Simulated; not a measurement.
**Energy of BN along a strain of the cell**

System: BN (Cc, 4 atoms in the cell).
Method: DFT PBE, scalar-relativistic, plane waves, PAW, no spin polarisation.

The 8 runs differ only in the geometry, by a strain of the cell at fixed fractional positions. Against run 5, the strain is εxx = −0.01 η, εxz = η and εzz = −0.01 η. The structure derives from a Materials Project entry.

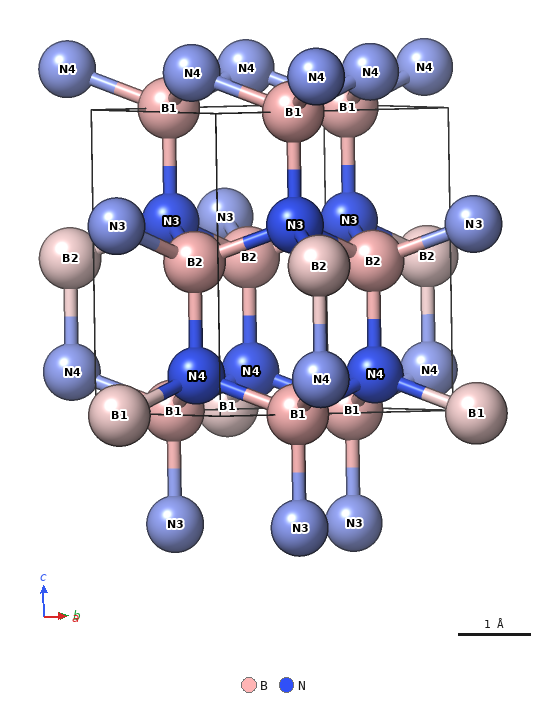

Figure 1. The structure of run 5 (ball-and-stick view of the cell 2 times as large as that of the calculation, set on its symmetry axes, seen at an oblique angle; neighbours outside the cell are drawn fainter; atoms are numbered from 1 in the order of the input). An atom can appear more than once, as a periodic image.

### Input of run 5
```yaml
crystal:
  lattice:
    - [2.5545800962, 0.0, 0.0287390261]
    - [-1.2772900481, 2.2123312593, -0.014369513]
    - [0.0475257885, 0.0, 4.2245145363]
  atoms:
    - { symbol: B, position: [0.6666666667, 0.3333333333, 0.9998058548] }
    - { symbol: B, position: [0.3333333333, 0.6666666667, 0.4998058548] }
    - { symbol: "N", position: [0.6666666667, 0.3333333333, 0.6251941452] }
    - { symbol: "N", position: [0.3333333333, 0.6666666667, 0.1251941452] }
basis:
  ecutwfc: 420
kpoints:
  mp_grid: { grid: [12, 12, 6] }
hamiltonian:
  xc: pbe
scf:
  occupations: { method: gaussian, width: 0.05 }
output:
  forces: true
  stress: true
  eigenvalues: true
```

Command:
```bash
dft run input.yaml --threads 1 --pin off --max-ram 2560MiB --backend cpu --events-out ev --progress --plain --runs-dir out
```

Lattice vectors (Å) and fractional positions of run 5:
```
   2.554580    0.000000    0.028739
  -1.277290    2.212331   -0.014370
   0.047526    0.000000    4.224515
B   0.666667  0.333333  0.999806
B   0.333333  0.666667  0.499806
N   0.666667  0.333333  0.625194
N   0.333333  0.666667  0.125194
```

Run 3 differs from it as follows:
```diff
-    - [2.5545800962, 0.0, 0.0287390261]
-    - [-1.2772900481, 2.2123312593, -0.014369513]
-    - [0.0475257885, 0.0, 4.2245145363]
+    - [2.5545800962, 0.0, 0.0095796754]
+    - [-1.2772900481, 2.2123312593, -0.0047898377]
+    - [0.0158419295, 0.0, 4.2245145363]
```

### Results, with one run withheld

```tsv
run	strain parameter η (%)	free energy per atom, from the lowest run given (meV)	pressure (GPa)	gap on the mesh (eV)
1	−4.1255	20.91	0.67	5.11
2	−2.6253	4.18	0.16	5.19
3	−0.7501	?	?	?
4	−0.3750	0.00	0.03	5.22
5	0.0000	1.74	0.08	5.20
6	0.7501	7.33	0.25	5.17
7	1.1251	11.17	0.37	5.15
8	1.5002	15.69	0.51	5.13
```

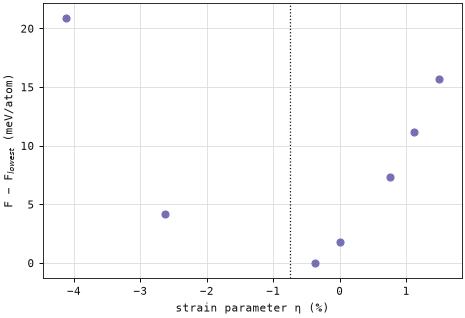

Figure 2. Free energy per atom of the runs given; the dotted line marks run 3.

Estimate the energy of run 3 from the others.

A cubic polynomial in the coordinate, fitted to the 7 runs given, misses them by at most 0.01 meV per atom. With x = η + 0.5358, it reads F = −0.53331 + 2.9247 x + 2.4788 x² − 3.0619e-05 x³ (meV per atom). At run 3 it gives −1.05 meV per atom, and the run itself gives −1.05. The fit has its minimum at η = −1.1257 %. The gap on the mesh lies between 5.11 eV (run 1) and 5.22 eV (run 3); run 3 has 5.22 eV. These are gaps of this functional on this mesh, which can miss the band edges; they aren't the measured gap.

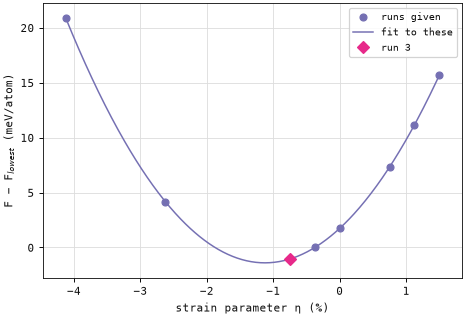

Figure 3. The fit and the withheld run.

### Output, shortened to warnings, some set-up lines, iterations and results (run 3)
```
Basis set: ecut = 420 eV, 465 PW (Γ), exchange–correlation on 36×36×60 points (8 copies of the dense FFT grid, shifted against one another)
Symmetry: 2 space group operations
k-points: 242 of 864 (time reversal used)
Initial density: superposition of atomic densities (neutral atoms: chi_scale 0, normalization atom), corrected by the library's trained network
[...]
SCF iter   1: F=—  HF=-1084.481228 eV  |F-HF|=—  |Δ(HF+E_count)|=         —  Δρ=2.70e-3  dr2=8.98e-4  ethr=1.77e-3  ⟨swp⟩=5.3  Hψ=15316  notcnv=0
SCF iter   2: F=—  HF=-1084.481390 eV  |F-HF|=—  |Δ(HF+E_count)|=   1.62e-4  Δρ=9.69e-4  dr2=1.09e-4  ethr=5.61e-6  ⟨swp⟩=2.3  Hψ=6699  notcnv=0
SCF iter   3: F=—  HF=-1084.481494 eV  |F-HF|=—  |Δ(HF+E_count)|=   1.04e-4  Δρ=4.76e-4  dr2=1.61e-5  ethr=6.83e-7  ⟨swp⟩=2.9  Hψ=5267  notcnv=0
SCF iter   4: F=—  HF=-1084.481543 eV  |F-HF|=—  |Δ(HF+E_count)|=   4.92e-5  Δρ=8.12e-5  dr2=5.14e-7  ethr=1.01e-7  ⟨swp⟩=2.3  Hψ=4720  notcnv=0
SCF iter   5: F=-1084.481545 eV  HF=-1084.481545 eV  |F-HF|=1.92e-8  |Δ(HF+E_count)|=   1.72e-6  Δρ=9.14e-6  dr2=6.56e-9  ethr=3.21e-9  ⟨swp⟩=2.0  Hψ=4815  notcnv=0
SCF iter   6: F=-1084.481545 eV  HF=-1084.481545 eV  |F-HF|=1.70e-10  |Δ(HF+E_count)|=   2.13e-8  Δρ=8.53e-7  dr2=6.87e-11  ethr=4.10e-11  ⟨swp⟩=1.3  Hψ=8733  notcnv=0
SCF 1 converged in 6 iterations: F = -1084.481545 eV  dr2 = 6.87e-11
SCF converged after 6 iterations
Free energy (F): -1084.481545 eV
Harris-Foulkes:  -1084.481545 eV  (|F-HF|=1.70e-10)
Internal energy: -1084.481545 eV  (E = F + TS)
E sigma→0 (E₀):  -1084.481545 eV
Fermi energy:    13.780417 eV
--- Per-component energies (eV) ---
  E_band       = 51.048572
  E_kinetic    = 370.149955
  E_local      = -354.555032  (includes V_loc(G=0)·N_el)
  E_nonlocal   = 113.042902
  E_hartree    = 99.653960
  E_xc         = -186.645207
  E_vxc        = -232.137439  (∫ρ·V_xc dr)
  E_paw        = -412.787075  (= ΣΔE_a)
  E_vpaw       = -44.759957  (= ΣTr[D̂ρ^β])
  E_aug_tail   = 0.000202  (compensation charges beyond the density's cutoff)
  E_ewald      = -713.341251
  E_smearing   = -0.000000  (= −TS)
  E_closure    = 0.000000  (closes the sum)
  Σ components = -1084.481545   (vs F -1084.481545, Δ=0.00e0)
--- Forces (eV/Å), atoms counted from 1 ---
  atom   1  B      0.01693639    -0.00069764     0.00067830
  atom   2  B      0.01693639     0.00069764     0.00067830
  atom   3  N     -0.01693655    -0.00123901    -0.00067885
  atom   4  N     -0.01693655     0.00123901    -0.00067885
  max |Σ_I F_I| component: 1.10e-6 eV/Å
--- Stress (GPa, compression-positive) ---
       -0.016802       0.000000      -2.496776
        0.000000      -0.016414       0.000000
       -2.496775       0.000000       0.026135
  P = ⅓ Tr σ = -0.0024 GPa (-0.024 kbar)
```

Run times: 8 timed runs behind this (PBE single point; inputs of 4 atoms) needed 7.2 to 7.7 s of wall time each (median 7.6 s), on one thread of Arm Neoverse V1. The hosts were shared, and the program was a development build.
